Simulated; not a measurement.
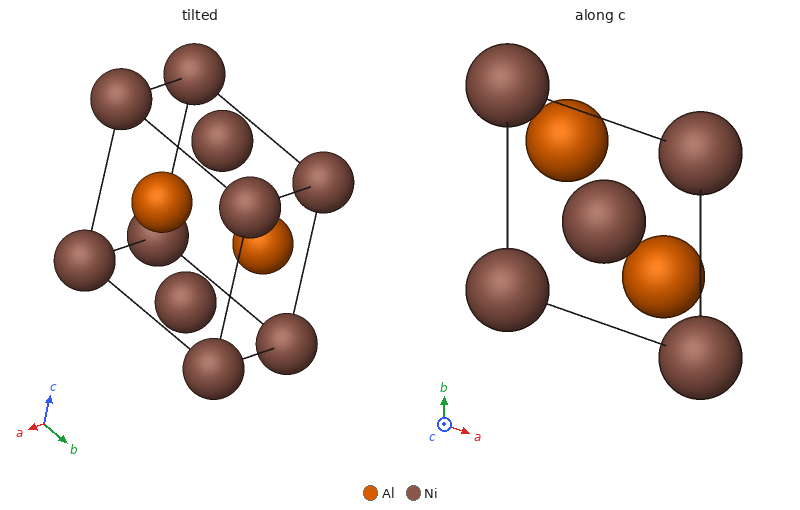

The figure gives a spheres-only picture of the atoms, viewed slightly off an axis and along the c axis. The wireframe shows the unit cell.

AlNi, a = 4.04 Å, b = 4.04 Å, c = 4.05 Å, α = 119.94°, β = 119.94°, γ = 90.00°.

Results below were computed with DFT PBEsol, scalar-relativistic, plane waves, PAW; the settings were an energy cutoff of 420 eV, Brillouin-zone sampling on a 12×12×12 mesh, Gaussian smearing of 0.15 eV, no spin polarisation (a spin-restricted run, not always the ground state).

Question: How large a gap does the method give, if there is one?

Answer: No gap: in this calculation bands cross the Fermi level.

Question: How far is the cell from zero pressure?

Answer: The computed pressure is 6.5 GPa (compressed: it would expand). The stress isn't hydrostatic: its largest component is 9.2 GPa in size.

The initial geometry was a structure listed in the Materials Project. The cell was then strained or its atoms displaced on purpose. A calculation with the program used it as input.

At this level of theory the cell isn't at rest (compressed, at 6 GPa and force components up to 1.6 eV/Å), so its distances can differ from those at equilibrium, the more so the softer the solid.

Timing: the PBEsol single point behind this (4 atoms in its input) took 41 s of wall time on one thread of Intel Xeon 6975P-C (Granite Rapids), with a peak memory of 1.2 GiB. The command was `dft run input.yaml --threads 1 --pin off --max-ram 2560MiB --backend cpu --events-out ev --progress --plain --runs-dir out`. The host was shared, and the program was a development build.
